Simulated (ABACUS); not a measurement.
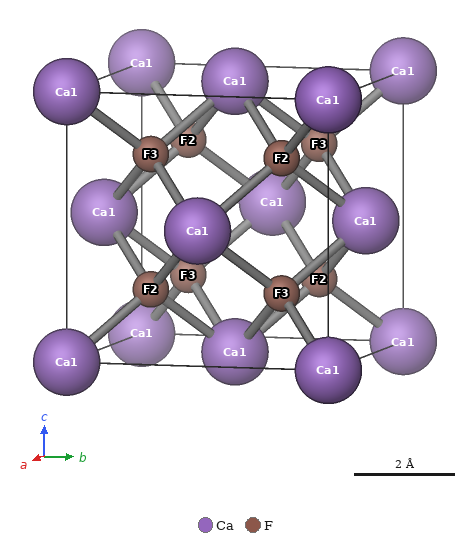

The structure as given in the input (ball-and-stick view of the cell 4 times as large as that of the calculation, set on its symmetry axes, seen slightly off an axis; atoms are numbered from 1 in the order of the input).

CaF2: geometry relaxation (part 1 of 2)

CaF2 (3 atoms in the cell), computed with Kohn-Sham DFT of a periodic cell, rPW86PBE, PseudoDojo NC SR 0.5 PBE stringent, no spin polarisation (ABACUS 3.10.1).

The structure derives from an entry of the Crystallography Open Database.

## What the program printed
```
ABACUS v3.10.1

               Atomic-orbital Based Ab-initio Computation at UStc

 ------------------------------------------------------------------------------------

 READING GENERAL INFORMATION
                           global_out_dir = OUT.CaF2/
                           global_in_card = INPUT
                               pseudo_dir = ./
                              orbital_dir =
                                    DSIZE = 4
                                    GSIZE = 1

 READING UNITCELL INFORMATION
                                    ntype = 2
                  lattice constant (Bohr) = 1.88973
              lattice constant (Angstrom) = 1

 READING ATOM TYPE 1
                               atom label = Ca
                      L=0, number of zeta = 1
                      L=1, number of zeta = 1
                      L=2, number of zeta = 1
             number of atom for this type = 1

 READING ATOM TYPE 2
                               atom label = F
                      L=0, number of zeta = 1
                      L=1, number of zeta = 1
                      L=2, number of zeta = 1
             number of atom for this type = 2

                        TOTAL ATOM NUMBER = 3
DIRECT COORDINATES
    atom                   x                   y                   z     mag                  vx                  vy                  vz
taud_Ca1            0.0000000000        0.0000000000        0.0000000000  0.0000        0.0000000000        0.0000000000        0.0000000000
taud_F1            0.7500000000        0.7500000000        0.7500000000  0.0000        0.0000000000        0.0000000000        0.0000000000
taud_F2            0.2500000000        0.2500000000        0.2500000000  0.0000        0.0000000000        0.0000000000        0.0000000000

                          Volume (Bohr^3) = 283.596
                             Volume (A^3) = 42.0245

 Lattice vectors: (Cartesian coordinate: in unit of a_0)
                   -0            +2.75946            +2.75946
             +2.75946                  +0            +2.75946
             +2.75946            +2.75946                  +0
 Reciprocal vectors: (Cartesian coordinate: in unit of 2 pi/a_0)
            -0.181195           +0.181195           +0.181195
            +0.181195           -0.181195           +0.181195
            +0.181195           +0.181195           -0.181195
 The esolver type has been set to : ksdft_pw

                PAO radial cut off (Bohr) = 10

 Read in pseudopotential file is Ca.upf
                     pseudopotential type = NC
          exchange-correlation functional = PBE
                 nonlocal core correction = 1
                        valence electrons = 10
                                     lmax = 2
                           number of zeta = 3
                     number of projectors = 6
                           L of projector = 0
                           L of projector = 0
                           L of projector = 1
                           L of projector = 1
                           L of projector = 2
                           L of projector = 2
 XC functional updated to : GGA_X_RPW86+GGA_C_PBE
          exchange-correlation functional = GGA_X_RPW86+GGA_C_PBE
                PAO radial cut off (Bohr) = 10

 Read in pseudopotential file is F.upf
                     pseudopotential type = NC
          exchange-correlation functional = PBE
                 nonlocal core correction = 1
                        valence electrons = 7
                                     lmax = 2
                           number of zeta = 2
                     number of projectors = 5
                           L of projector = 0
                           L of projector = 0
                           L of projector = 1
                           L of projector = 1
                           L of projector = 2
 XC functional updated to : GGA_X_RPW86+GGA_C_PBE
          exchange-correlation functional = GGA_X_RPW86+GGA_C_PBE
     initial pseudo atomic orbital number = 13

 SETUP THE ELECTRONS NUMBER
            electron number of element Ca = 10
      total electron number of element Ca = 10
             electron number of element F = 7
       total electron number of element F = 14
            AUTOSET number of electrons:  = 24
                           occupied bands = 12
                                   NBANDS = 16
                                   NLOCAL = 27

%%%%%%%%%%%%%%%%%%%%%%%%%%%%%%%%%%%%%%%%%%%%%%%%%%%%%%%%%%%%%%%%%%%%%%%%%%%%%%%%%%%%%%%%%%%%%%%%%%%%%%%%%%
 Warning: the number of valence electrons in pseudopotential > 2 for Ca: [Ar] 4s2
 Pseudopotentials with additional electrons can yield (more) accurate outcomes, but may be less efficient.
 If you're confident that your chosen pseudopotential is appropriate, you can safely ignore this warning.
%%%%%%%%%%%%%%%%%%%%%%%%%%%%%%%%%%%%%%%%%%%%%%%%%%%%%%%%%%%%%%%%%%%%%%%%%%%%%%%%%%%%%%%%%%%%%%%%%%%%%%%%%%

 SETUP THE PLANE WAVE BASIS
 energy cutoff for charge/potential (unit:Ry) = 336
            fft grid for charge/potential = [ 45, 45, 45 ]
                        fft grid division = [ 1, 1, 1 ]
        big fft grid for charge/potential = [ 45, 45, 45 ]
                                     nbxx = 91125
                                     nrxx = 91125

 SETUP PLANE WAVES FOR CHARGE/POTENTIAL
                    number of plane waves = 29603
                         number of sticks = 1261

 PARALLEL PW FOR CHARGE/POTENTIAL
     PROC   COLUMNS(POT)             PW
        1           1261          29603
 --------------- sum -------------------
        1           1261          29603
                            number of |g| = 311
                                  max |g| = 30.3035
                                  min |g| = 0

----------- Double Check Mixing Parameters Begin ------------
mixing_type: broyden
mixing_beta: 0.7
mixing_gg0: 1
mixing_gg0_min: 0.1
mixing_ndim: 8
----------- Double Check Mixing Parameters End ------------

 LATTICE VECTORS: (CARTESIAN COORDINATE: IN UNIT OF A0)
                   -0            +2.75946            +2.75946
             +2.75946                  +0            +2.75946
             +2.75946            +2.75946                  +0
                       right hand lattice = 1
                                   NORM_A = 3.90247
                                   NORM_B = 3.90247
                                   NORM_C = 3.90247
                           ALPHA (DEGREE) = 60
                           BETA  (DEGREE) = 60
                           GAMMA (DEGREE) = 60

 The lattice vectors have been changed (STRU_SIMPLE.cif)

(for optimal symmetric configuration:)
                             BRAVAIS TYPE = 3
                     BRAVAIS LATTICE NAME = 03. Cubic F (face-centered)
                                    ibrav = 3
                                    IBRAV = 3
                                  BRAVAIS = FACE CENTERED CUBIC
                       LATTICE CONSTANT A = 5.51892
Original cell was already a primitive cell.
                        ROTATION MATRICES = 48
              PURE POINT GROUP OPERATIONS = 48
                   SPACE GROUP OPERATIONS = 48
                              POINT GROUP = O_h
               POINT GROUP IN SPACE GROUP = O_h

 SETUP K-POINTS
                                    nspin = 1
                   Input type of k points = Monkhorst-Pack(Gamma)
                                   nkstot = 216
                       right hand lattice = 1
(for reciprocal lattice: )
                             BRAVAIS TYPE = 2
                     BRAVAIS LATTICE NAME = 02. Cubic I (body-centered)
                                    ibrav = 2
                       right hand lattice = 1
(for k-lattice: )
                             BRAVAIS TYPE = 2
                     BRAVAIS LATTICE NAME = 02. Cubic I (body-centered)
                                    ibrav = 2
                       right hand lattice = 1
                        ROTATION MATRICES = 48
                               nkstot_ibz = 16
K-POINTS REDUCTION ACCORDING TO SYMMETRY
     IBZ    DIRECT_X    DIRECT_Y    DIRECT_Z  WEIGHT  ibz2bz
       1  0.00000000  0.00000000  0.00000000  0.0046       0
       2  0.16666667  0.16666667  0.16666667  0.0370       1
       3  0.33333333  0.33333333  0.33333333  0.0370       2
       4  0.50000000  0.50000000  0.50000000  0.0185       3
       5  0.16666667  0.16666667  0.00000000  0.0278       7
       6  0.33333333  0.33333333  0.16666667  0.1111       8
       7  0.50000000  0.50000000  0.33333333  0.1111       9
       8  0.50000000  0.33333333  0.33333333  0.1111      10
       9  0.33333333  0.16666667  0.16666667  0.0556      11
      10  0.33333333  0.33333333  0.00000000  0.0278      14
      11  0.50000000  0.50000000  0.16666667  0.1111      15
      12 -0.33333333  0.33333333  0.33333333  0.0556      16
      13  0.50000000  0.50000000  0.00000000  0.0139      21
      14  0.50000000  0.33333333  0.16666667  0.1111      51
      15  0.50000000  0.33333333 -0.33333333  0.1111      52
      16  0.50000000  0.33333333 -0.16666667  0.0556      58

                               nkstot now = 16
[... K-POINTS DIRECT COORDINATES: 16 rows ...]

           k-point number in this process = 4
       minimum distributed K point number = 4
[... stars of the k points ...]

[... K-POINTS CARTESIAN COORDINATES: 4 rows ...]

[... K-POINTS DIRECT COORDINATES: 4 rows ...]

 SETUP PLANE WAVES FOR WAVE FUNCTIONS
     energy cutoff for wavefunc (unit:Ry) = 84
              fft grid for wave functions = [ 45, 45, 45 ]
                    number of plane waves = 4285
                         number of sticks = 349

 PARALLEL PW FOR WAVE FUNCTIONS
     PROC   COLUMNS(POT)             PW
        1            349           4285
 --------------- sum -------------------
        1            349           4285

 SETUP NONLOCAL PSEUDOPOTENTIALS IN PLANE WAVE BASIS
 Ca non-local projectors:
 projector 1 L=0
 projector 2 L=0
 projector 3 L=1
 projector 4 L=1
 projector 5 L=2
 projector 6 L=2
 F non-local projectors:
 projector 1 L=0
 projector 2 L=0
 projector 3 L=1
 projector 4 L=1
 projector 5 L=2
      TOTAL NUMBER OF NONLOCAL PROJECTORS = 44

 Init Non-Local PseudoPotential table :
 Init Non-Local-Pseudopotential done.

                                     npwx = 3708

 Make real space PAO into reciprocal space.
       max mesh points in Pseudopotential = 1001
     dq(describe PAO in reciprocal space) = 0.01
                                    max q = 1104

 number of pseudo atomic orbitals for Ca is 3
WARNING: norm of atomic wavefunction # 3 of atomic type Ca is 0.998766, renormalized

 number of pseudo atomic orbitals for F is 2

 -------------------------------------------
 SELF-CONSISTENT
 -------------------------------------------
                                 init_chg = atomic

 PW ALGORITHM --------------- ION=   1  ELEC=   1--------------------------------

 Density error is 0.364674931837
                          Error Threshold = 0.01
----------------------------------------------------------
     Energy           Rydberg                 eV
----------------------------------------------------------
 E_KohnSham     -176.8802496553      -2406.5792589741
 E_Harris       -172.1144822524      -2341.7376669519
 E_Fermi        0.3286580706         4.4716224534
----------------------------------------------------------

 PW ALGORITHM --------------- ION=   1  ELEC=   2--------------------------------

 Density error is 0.214209071338
                          Error Threshold = 0.00151947888266
----------------------------------------------------------
     Energy           Rydberg                 eV
----------------------------------------------------------
 E_KohnSham     -176.9805051906      -2407.9433055104
 E_Harris       -180.0576265600      -2449.8096895724
 E_Fermi        0.5834413645         7.9381270057
----------------------------------------------------------

 PW ALGORITHM --------------- ION=   1  ELEC=   3--------------------------------

 Density error is 0.00332832182977
                          Error Threshold = 0.000892537797241
----------------------------------------------------------
     Energy           Rydberg                 eV
----------------------------------------------------------
 E_KohnSham     -177.0252967050      -2408.5527253287
 E_Harris       -176.6573712709      -2403.5468429857
 E_Fermi        0.5942489770         8.0851721174
----------------------------------------------------------

 PW ALGORITHM --------------- ION=   1  ELEC=   4--------------------------------

 Density error is 4.26382123018e-05
                          Error Threshold = 1.3868007624e-05
----------------------------------------------------------
     Energy           Rydberg                 eV
----------------------------------------------------------
 E_KohnSham     -177.0262333912      -2408.5654695983
 E_Harris       -177.0573156762      -2408.9883657813
 E_Fermi        0.6016235952         8.1855089454
----------------------------------------------------------

 PW ALGORITHM --------------- ION=   1  ELEC=   5--------------------------------

 Density error is 3.47007158123e-05
                          Error Threshold = 1.77659217924e-07
----------------------------------------------------------
     Energy           Rydberg                 eV
----------------------------------------------------------
 E_KohnSham     -177.0262337714      -2408.5654747706
 E_Harris       -176.9873876975      -2408.0369468213
 E_Fermi        0.5988999482         8.1484518268
----------------------------------------------------------

 PW ALGORITHM --------------- ION=   1  ELEC=   6--------------------------------

 Density error is 7.25296636748e-07
                          Error Threshold = 1.44586315884e-07
----------------------------------------------------------
     Energy           Rydberg                 eV
----------------------------------------------------------
 E_KohnSham     -177.0262355337      -2408.5654987483
 E_Harris       -177.0213095950      -2408.4984779143
 E_Fermi        0.6001523700         8.1654918996
----------------------------------------------------------

 PW ALGORITHM --------------- ION=   1  ELEC=   7--------------------------------
```
